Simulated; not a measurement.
# NaFeAs (P4/nmm): from the first guess to the electronic structure, part 2 of 2

Aim: bring NaFeAs (P4/nmm) to zero pressure, then compute its bands, density of states and charges.

DFT PBE, scalar-relativistic, plane waves, PAW. Spin polarisation is switched off on purpose; where the compound carries moments, volume, stiffness and gap are then not the real material's.

## (4) A single point with the electronic structure

The input, input.yaml:

```yaml
crystal:
  lattice:
    - [3.9176191618, 0.0, 0.0]
    - [0.0, 3.9176191618, 0.0]
    - [0.0, 0.0, 6.9145098424]
  atoms:
    - { symbol: Na, position: [0.0, 0.5, 0.3470389388] }
    - { symbol: Na, position: [0.5, 0.0, 0.6529610612] }
    - { symbol: Fe, position: [0.0, 0.0, 0.0] }
    - { symbol: Fe, position: [0.5, 0.5, 0.0] }
    - { symbol: As, position: [0.5, 0.0, 0.1856330194] }
    - { symbol: As, position: [0.0, 0.5, 0.8143669806] }
basis:
  ecutwfc: 420
  ecutrho_ratio: 4
kpoints:
  mp_grid: { grid: [10, 10, 6] }
  band_path:
    path:
      - [[0.0, 0.0, 0.0], [0.0, 0.5, 0.0], [0.5, 0.5, 0.0], [0.0, 0.0, 0.0], [0.0, 0.0, 0.5], [0.0, 0.5, 0.5], [0.5, 0.5, 0.5], [0.0, 0.0, 0.5]]
      - [[0.0, 0.5, 0.0], [0.0, 0.5, 0.5]]
      - [[0.5, 0.5, 0.0], [0.5, 0.5, 0.5]]
    npoints: 14
hamiltonian:
  xc: pbe
scf:
  occupations: { method: gaussian, width: 0.05 }
  n_extra_bands: 25
output:
  forces: true
  stress: true
  eigenvalues: true
  populations: true
  dos: { projected: true, de: 0.02, nscf_kmesh: { grid: [15, 15, 9] } }
  bader: true
```

Run with:

```console
$ dft run input.yaml --threads 1 --pin off --max-ram 2560MiB --backend cpu --events-out ev --progress --plain --runs-dir out
```

What it wrote:

```text
Warning: RAYON_NUM_THREADS=1 ignored (pool sized by the plan → 1); use --threads N
scf.n_extra_bands = 25 over 40 filled bands (N_el = 80.0): the run solves 65 bands
Engine: dft, x86_64-unknown-linux-gnu
Pseudopotentials: kind: paw
Pseudopotential: Na, paw, valence charge 9, recommended cutoff 420 eV (normal), Na.paw
Pseudopotential: Fe, paw, valence charge 16, recommended cutoff 420 eV (normal), Fe.paw
Pseudopotential: As, paw, valence charge 15, recommended cutoff 420 eV (normal), As.paw
Functional definition: PBE
  parameter kappa = 0.804
  parameter beta = 0.06672455060314922
  exchange = pbe_x(kappa = kappa, mu = beta*pi^2/3)
  correlation = pbe_c(beta = beta)
Crystal: 6 atoms, lattice volume = 106.122 Å³
Basis set: ecut = 420 eV, 2095 PW (Γ), exchange–correlation on 54×54×96 points (8 copies of the dense FFT grid, shifted against one another)
Bands: 65, of which v1, the nominal top of the filled ones, is band 40 counted from 1 (39 counted from 0)
Symmetry: 16 space group operations
Space group: P4/nmm (ITA 129), of the structure as read, at distance tolerance 4.7e-5 Å
k-points: 84 of 600
Non-local potential: Na, projectors of the file, l = 0: 3, l = 1: 2, l = 2: 1
Non-local potential: Fe, projectors of the file, l = 0: 3, l = 1: 2, l = 2: 3, l = 3: 1
Non-local potential: As, projectors of the file, l = 0: 2, l = 1: 2, l = 2: 3, l = 3: 1
PAW form: soft (Blöchl's): semilocal exchange-correlation on the pseudo side does not see the compensation charge
PAW one-centre angular grid: Na, 110 points (default); XC on 64 Gauss nodes
PAW one-centre angular grid: Fe, 590 points (default); XC on 64 Gauss nodes
PAW one-centre angular grid: As, 590 points (default); XC on 64 Gauss nodes
Initial density: superposition of atomic densities (neutral atoms: chi_scale 0, normalization atom), corrected by the library's trained network
Initial wavefunctions: pseudopotential atomic-orbital guess
Functional: x = pbe(κ = 0.804, μ = 0.2195149727645171), c = pbe(β = 0.06672455060314922)
SCF iter   1: F=—  HF=-21647.753448 eV  |F-HF|=—  |Δ(HF+E_count)|=         —  Δρ=3.75e-3  dr2=4.92e-3  ethr=1.77e-3  ⟨swp⟩=5.8  Hψ=21902  notcnv=0  defer=519
preconditioner: auto → LDOS  [metal: Δε(μ)=0.008 eV  Ē_g=12.171 eV  σ=0.050 eV  W_gap=0.09  n_scr=36 (ndim 8)  ℏωp=19.1 eV  f_vac=0.120  D(μ)=3.96/eV (n_scr^D=36)  β→1.0]
SCF iter   2: F=—  HF=-21647.754976 eV  |F-HF|=—  |Δ(HF+E_count)|=   1.53e-3  Δρ=3.70e-3  dr2=5.05e-3  ethr=6.15e-6  ⟨swp⟩=2.1  Hψ=9478  notcnv=0  defer=1226
SCF iter   3: F=—  HF=-21647.753470 eV  |F-HF|=—  |Δ(HF+E_count)|=   1.51e-3  Δρ=1.71e-3  dr2=1.92e-3  ethr=6.15e-6  ⟨swp⟩=2.0  Hψ=7384  notcnv=0  defer=1226
SCF iter   4: F=—  HF=-21647.753207 eV  |F-HF|=—  |Δ(HF+E_count)|=   2.62e-4  Δρ=3.93e-4  dr2=5.26e-5  ethr=2.40e-6  ⟨swp⟩=2.0  Hψ=4318  notcnv=0  defer=1226
SCF iter   5: F=—  HF=-21647.753241 eV  |F-HF|=—  |Δ(HF+E_count)|=   3.36e-5  Δρ=6.57e-5  dr2=3.50e-6  ethr=6.58e-8  ⟨swp⟩=2.0  Hψ=4615  notcnv=0  defer=1226
SCF iter   6: F=—  HF=-21647.753241 eV  |F-HF|=—  |Δ(HF+E_count)|=   1.16e-7  Δρ=1.31e-5  dr2=1.59e-7  ethr=4.38e-9  ⟨swp⟩=2.0  Hψ=4916  notcnv=0  defer=1226
SCF iter   7: F=-21647.753241 eV  HF=-21647.753241 eV  |F-HF|=7.09e-10  |Δ(HF+E_count)|=   5.82e-9  Δρ=2.79e-6  dr2=5.05e-9  ethr=1.25e-10  ⟨swp⟩=11.3  Hψ=30508  notcnv=0
SCF 1 converged in 7 iterations: F = -21647.753241 eV  dr2 = 5.05e-9
NSCF: frozen V_eff on 129 k-points
NSCF: frozen V_eff on 180 k-points
SCF converged after 7 iterations
Free energy (F): -21647.753241 eV
Harris-Foulkes:  -21647.753241 eV  (|F-HF|=7.09e-10)
Internal energy: -21647.747996 eV  (E = F + TS)
E sigma→0 (E₀):  -21647.750618 eV
Entropy (-TS):   -0.005245 eV (-0.874 meV/atom)
Fermi energy:    9.998848 eV
--- Per-component energies (eV) ---
  E_band       = -1483.049413
  E_kinetic    = 1161.567284
  E_local      = -14105.980654  (includes V_loc(G=0)·N_el)
  E_nonlocal   = -673.469717
  E_hartree    = 6459.327082
  E_xc         = -475.044898
  E_vxc        = -566.380500  (∫ρ·V_xc dr)
  E_paw        = -6931.365522  (= ΣΔE_a)
  E_vpaw       = -217.434585  (= ΣTr[D̂ρ^β])
  E_aug_tail   = 0.001641  (compensation charges beyond the density's cutoff)
  E_ewald      = -7082.783213
  E_smearing   = -0.005245  (= −TS)
  E_closure    = 0.000000  (closes the sum)
  Σ components = -21647.753241   (vs F -21647.753241, Δ=0.00e0)
--- Forces (eV/Å), atoms counted from 1 ---
  atom   1  Na     0.00000000     0.00000000    -0.00122654
  atom   2  Na     0.00000000     0.00000000     0.00122654
  atom   3  Fe     0.00000000     0.00000000     0.00000000
  atom   4  Fe     0.00000000     0.00000000    -0.00000000
  atom   5  As     0.00000000     0.00000000    -0.00891971
  atom   6  As     0.00000000     0.00000000     0.00891971
  max |Σ_I F_I| component: 1.65e-16 eV/Å
--- Stress (GPa, compression-positive) ---
        0.009486       0.000000       0.000000
        0.000000       0.009486       0.000000
        0.000000       0.000000      -0.019069
  P = ⅓ Tr σ = -0.0000 GPa (-0.000 kbar)
--- Band table (eV; the first three rows and the last of 84) ---
  k-point 0: bands = ["-76.4115", "-76.3956", "-42.6229", "-42.6229", "-42.5409", "-42.5409", "-42.4608", "-42.4588", "-42.3788", "-42.3617", "-25.3544", "-25.3516", "-25.3458", "-25.3458", "-25.3452", "-25.3452", "-25.3415", "-25.3400", "-25.3321", "-25.3319", "-14.4022", "-14.4022", "-14.3826", "-14.3826", "-14.3795", "-14.3563", "-2.3397", "-0.9418", "5.0031", "5.9800", "6.7916", "6.7916", "7.5636", "7.5636", "7.7828", "9.3392", "9.3980", "10.0454", "10.2232", "10.2232", "10.7444", "11.6362", "11.6875", "12.9573", "12.9573", "14.1965", "14.4581", "15.1745", "16.2314", "16.2314", "16.4795", "18.5233", "19.3168", "20.3935", "20.3935", "21.1815", "21.2140", "21.2140", "21.6100", "22.0908", "22.2432", "24.5437", "24.5437", "25.1013", "25.1013"]
  k-point 1: bands = ["-76.4115", "-76.3957", "-42.6229", "-42.6229", "-42.5409", "-42.5409", "-42.4613", "-42.4583", "-42.3788", "-42.3617", "-25.3544", "-25.3516", "-25.3458", "-25.3458", "-25.3453", "-25.3453", "-25.3415", "-25.3400", "-25.3321", "-25.3319", "-14.4022", "-14.4022", "-14.3826", "-14.3826", "-14.3793", "-14.3566", "-2.3236", "-0.9693", "5.0776", "5.9350", "6.7872", "6.7872", "7.5715", "7.5715", "7.7829", "9.3804", "9.4050", "10.0454", "10.2275", "10.2275", "10.7444", "10.8816", "12.5382", "12.8881", "12.8881", "14.2012", "14.4040", "15.1303", "16.1673", "16.4703", "16.4703", "18.8244", "19.8153", "19.8982", "19.8982", "20.4545", "21.3919", "21.3919", "21.5546", "22.1382", "22.9522", "24.3434", "24.3434", "24.5984", "25.3973"]
  k-point 2: bands = ["-76.4115", "-76.3956", "-42.6229", "-42.6229", "-42.5409", "-42.5409", "-42.4620", "-42.4576", "-42.3788", "-42.3617", "-25.3544", "-25.3516", "-25.3457", "-25.3457", "-25.3453", "-25.3453", "-25.3415", "-25.3400", "-25.3321", "-25.3319", "-14.4022", "-14.4022", "-14.3826", "-14.3826", "-14.3788", "-14.3572", "-2.2895", "-1.0259", "5.2672", "5.8036", "6.7785", "6.7785", "7.5873", "7.5873", "7.7830", "9.4191", "9.5103", "10.0452", "10.2363", "10.2363", "10.2754", "10.7444", "12.7616", "12.7616", "13.3721", "14.1856", "14.2914", "15.0685", "15.6521", "17.1022", "17.1022", "18.9651", "18.9651", "19.4824", "19.5436", "21.0759", "21.4661", "21.5914", "21.5914", "22.2106", "23.2319", "23.3440", "23.9103", "23.9103", "25.4082"]
  k-point 83: bands = ["-76.4034", "-76.4034", "-42.6338", "-42.6338", "-42.5330", "-42.5330", "-42.4582", "-42.4582", "-42.3704", "-42.3704", "-25.3505", "-25.3505", "-25.3489", "-25.3489", "-25.3459", "-25.3459", "-25.3413", "-25.3413", "-25.3311", "-25.3311", "-14.4188", "-14.4188", "-14.3910", "-14.3910", "-14.3643", "-14.3643", "-0.6853", "-0.6853", "4.8172", "4.8172", "6.8633", "6.8633", "7.5183", "7.5183", "8.4483", "8.4483", "8.5940", "8.5940", "9.4635", "9.4635", "9.8267", "9.8267", "11.0540", "11.0540", "14.0133", "14.0133", "15.1563", "15.1563", "15.8058", "15.8058", "16.4905", "16.4905", "22.8950", "22.8950", "23.1696", "23.1696", "24.1411", "24.1411", "24.6988", "24.6988", "25.0520", "25.0520", "25.8610", "25.8610", "26.6249"]
--- Löwdin populations: 6 sites ---
  site symbol       q [e]
     0     Na      8.4195
     1     Na      8.4195
     2     Fe     15.7263
     3     Fe     15.7263
     4     As     15.5748
     5     As     15.5748
  spilling = 0.006985 (of n_electrons = 80.000000)
--- Bader charges: 6 sites ---
  site symbol  charge [e]  shift [e]
     0     Na      0.7855     0.0000
     1     Na      0.7855     0.0000
     2     Fe      0.1460     0.0026
     3     Fe      0.1460     0.0026
     4     As     -0.9315     0.0026
     5     As     -0.9315     0.0026
  estimated error of the sums over rays = 4.3e-4 e
```

Run time: 94 s. Hardware: 1 thread of Intel Xeon 6975P-C (Granite Rapids), shared host; peak memory 0.97 GiB.

In short: volume 17.687 Å³/atom, pressure 0.00 GPa, no gap.

Band energies at the corners of the path (eV from the Fermi level), the three nearest on each side:

```tsv
point	filled	empty
Γ	-2.22 -0.66 -0.60	0.05 0.22 0.22
X	-0.95 -0.53 -0.53	0.63 0.63 2.08
M	-0.40 -0.17 -0.17	0.94 0.94 3.06
Z	-0.57 -0.33 -0.04	0.05 0.24 0.24
R	-0.90 -0.70 -0.70	1.49 1.49 2.10
A	-0.54 -0.17 -0.17	1.05 1.05 4.01
```

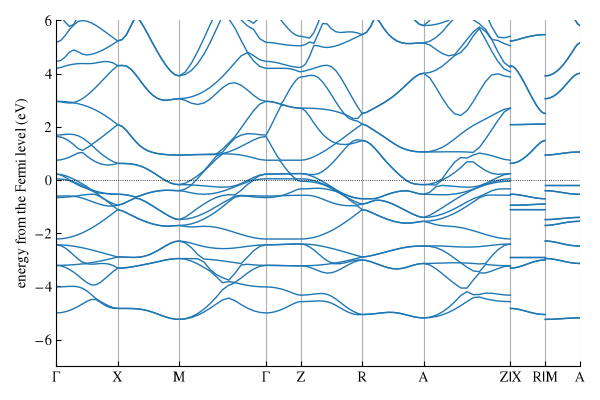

Bands along the path. Levels are joined in order of energy over 14 intervals a leg, so crossings can look like kinks. Deeper bands lie below the window.

Counts of states by energy window, in eV from the Fermi level:

```tsv
from	to	total	Fe 3d	As 4p	Na 3s
-7	-6	0.00	0.00	0.00	0.00
-6	-5	0.31	0.06	0.18	0.00
-5	-4	3.58	0.62	2.14	0.23
-4	-3	4.69	1.62	2.75	0.16
-3	-2	3.65	1.49	2.03	0.02
-2	-1	3.38	3.00	0.10	0.09
-1	0	8.23	7.30	0.43	0.12
0	1	3.17	1.98	0.60	0.22
1	2	4.00	2.34	1.12	0.15
2	3	1.64	0.44	0.59	0.30
3	4	2.14	0.20	0.40	0.67
4	5	1.58	0.12	0.11	0.40
5	6	3.00	0.20	0.24	0.64
```

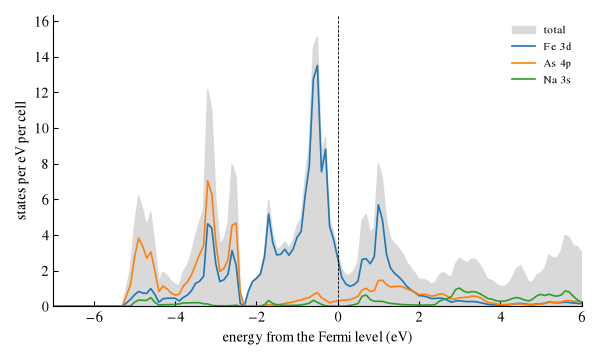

Total and projected density of states, in bins of 0.1 eV; the range shown is -7 to 6 eV.

The projection uses the shells of the potentials' files: it has no valence p orbitals on Na, Fe, so such weight is missing from the shares.

## (5) What came out

What follows sums up all 2 parts. Changes of volume or cell count from the first structure of part 1.

```
                 quantity                                                                      value
              space group                                                           P4/nmm (No. 129)
        conventional cell  a = 3.918 Å, b = 3.918 Å, c = 6.915 Å, α = 90.00°, β = 90.00°, γ = 90.00°
                   volume                                                             17.687 Å³/atom
                 pressure                                                                   0.00 GPa
                      gap                                                               none (metal)
states at the Fermi level      about 5 (mean within 0.5 eV; 3.4 at the level itself) per eV per cell
            Bader charges                                             Na +0.79; Fe +0.15; As -0.93 e
```

Over the one relaxation shown the cell moved from 18.30 to 17.69 Å³/atom, a change of -3.4 %, where the pressure is zero within 0.01 GPa. Bands cross the Fermi level, so it is a metal at this level; the largest share of the states at the Fermi level is Fe 3d (89 % of the projected weight). The Bader partition leaves Na most positive, at +0.79 e. Against the measured lattice constant a of NaFeAs, 3.94481 Å (70 K; powder; “Structural and magnetic phase transitions in Na1-\deltaFeAs”, 2009, arxiv:0905.0525), the calculated 3.918 Å is off by -0.7 %. 3 values of this kind are on record (3.94481 to 3.9494 Å); this one was drawn at random among those near their median, those with a stated uncertainty first. The calculation is for 0 K without zero-point motion. Measured lattice constant c of NaFeAs: 6.9968 Å (70 K; powder; “Structural and magnetic phase transitions in Na1-\deltaFeAs”, 2009, arxiv:0905.0525). This calculation gives 6.915 Å (-1.2 %). 3 values of this kind are on record (6.99112 to 7.0396 Å); this one was drawn at random among those near their median, those with a stated uncertainty first. Spin polarisation wasn't allowed in this run.
